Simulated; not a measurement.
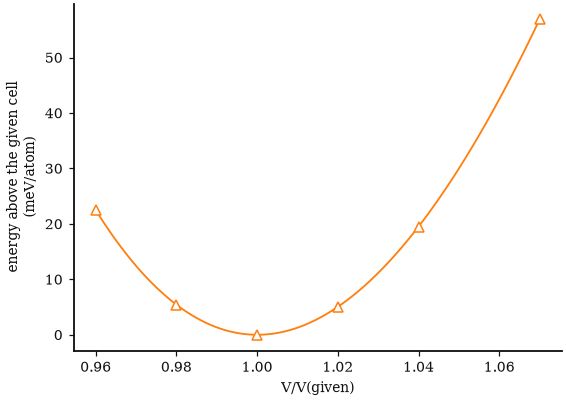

The figure shows the energy above the given cell against V/V(given) for WC, space group P-6m2 (No. 187).

The given structure:
```cif
data_structure
_symmetry_space_group_name_H-M 'P 1'
_symmetry_Int_Tables_number 1
_cell_length_a 2.9119
_cell_length_b 2.9119
_cell_length_c 2.8369
_cell_angle_alpha 90.000
_cell_angle_beta 90.000
_cell_angle_gamma 120.000
_cell_volume 20.83
loop_
_atom_site_label
_atom_site_type_symbol
_atom_site_fract_x
_atom_site_fract_y
_atom_site_fract_z
_atom_site_occupancy
W1 W 0.00000 0.00000 0.00000 1
C1 C 0.66667 0.33333 0.50000 1
```

Method: plane-wave density functional theory, PAW datasets, Gaussian smearing 0.05 eV: equation of state, the given cell scaled in volume with shape and atoms relaxed at each volume (as far as symmetry leaves them free); third-order Birch-Murnaghan fit. Level: r2SCAN, no spin polarisation.

- PAW set: soft_2
- wave cutoff: 500 eV
- k mesh: 14×14×12
- symmetry use: detected

V(given) is 10.42 Å³/atom.

From this curve and the settings, what does the calculation give for the pressure at the same points?

The pressure falls from 17.9 GPa at V/V(given) 0.96 to −23.6 GPa at 1.07, and changes sign near 1.00.

```csv
V/V(given),pressure (GPa)
0.96,17.9
0.98,8.5
1.00,0.0
1.02,-7.6
1.04,-14.5
1.07,-23.6
```

Wall times with 2 atoms in the input, where recorded: r2SCAN fixed-volume relaxation (5 runs), 12 to 14 s each; r2SCAN single point, 17 s. They ran on 4 threads of Arm Neoverse V1. The times give a sense of scale, and aren't a controlled comparison. The hosts were shared with other jobs. The program was a development build.
